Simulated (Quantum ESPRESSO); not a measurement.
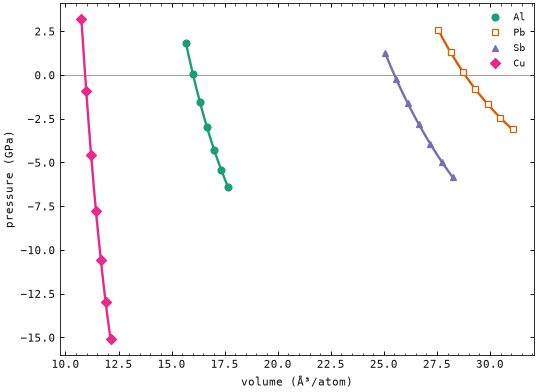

Calculation (Quantum ESPRESSO 7.5): plane-wave DFT, no spin polarisation; energies at scaled volumes of the given cell, shape and fractions fixed, counted from the fit's minimum, third-order Birch-Murnaghan fit. Level: LDA.

```tsv
setting	value
occupations	Fermi–Dirac
smearing width	0.05 eV
potentials	GBRV 1.5 LDA
```

Figure. Pressure against volume, with one curve for each element, for Al, Cu, Pb and Sb (all in space group P6_3/mmc (No. 194)).

Settings that differ: Al: density cutoff 4900 eV, wave cutoff 612 eV, k mesh 11×11×6; Pb: density cutoff 4900 eV, wave cutoff 612 eV, k mesh 9×9×5; Sb: density cutoff 4900 eV, wave cutoff 612 eV, k mesh 9×9×5; Cu: density cutoff 6100 eV, wave cutoff 762 eV, k mesh 12×12×7.

The fitted equilibrium volumes, smallest first, are Cu 10.954, Al 16.014, Sb 25.599, Pb 28.896 Å³/atom. The fitted bulk moduli, smallest first, are Pb 50.4, Sb 68.6, Al 81.6, Cu 185.8 GPa. For Al, the pressure falls from 1.85 GPa at volume 15.67 Å³/atom to −6.43 GPa at 17.67 Å³/atom, and changes sign near 16.01 Å³/atom. For Pb, the pressure falls from 2.59 GPa at volume 27.55 Å³/atom to −3.12 GPa at 31.07 Å³/atom, and changes sign near 28.83 Å³/atom. For Sb, the pressure falls from 1.27 GPa at volume 25.05 Å³/atom to −5.86 GPa at 28.25 Å³/atom, and changes sign near 25.50 Å³/atom.

Note: spin-orbit coupling left out, heavy elements (Pb); shape and atomic fractions are frozen while scaling, which makes layered, chain and framework solids too stiff.

One of the inputs:
```
&CONTROL
  calculation = 'scf'
  prefix = 'pwscf'
  outdir = './tmp'
  pseudo_dir = './pseudo'
  tprnfor = .true.
  tstress = .true.
  disk_io = 'nowf'
/
&SYSTEM
  ibrav = 0
  nat = 2
  ntyp = 1
  ecutwfc = 45
  ecutrho = 360
  nbnd = 22
  occupations = 'smearing'
  smearing = 'fd'
  degauss = 0.00367493
/
&ELECTRONS
  conv_thr = 4d-10
  electron_maxstep = 120
  mixing_beta = 0.5
/
ATOMIC_SPECIES
Sb   121.7600 sb_lda_v1.4.uspp.F.UPF
CELL_PARAMETERS angstrom
   3.3545324186    0.0000000000    0.0000000000
  -1.6772662093    2.9051102923    0.0000000000
   0.0000000000    0.0000000000    5.4701606500
ATOMIC_POSITIONS crystal
Sb     0.6666666667    0.3333333333    0.7500000000
Sb     0.3333333333    0.6666666667    0.2500000000
K_POINTS automatic
9 9 5 0 0 0
```

Run as:
```bash
OMP_NUM_THREADS=1 mpirun -n 2 pw.x -nk 2 -in pw.in > pw.out
```

Run times: 4 timed runs behind this (LDA equation of state; inputs of 2 atoms) took 32 s to 3.9 min of wall time each, on 2 MPI ranks of Arm Neoverse V1 or Arm Neoverse V2. The hosts were shared, so the times are rough.
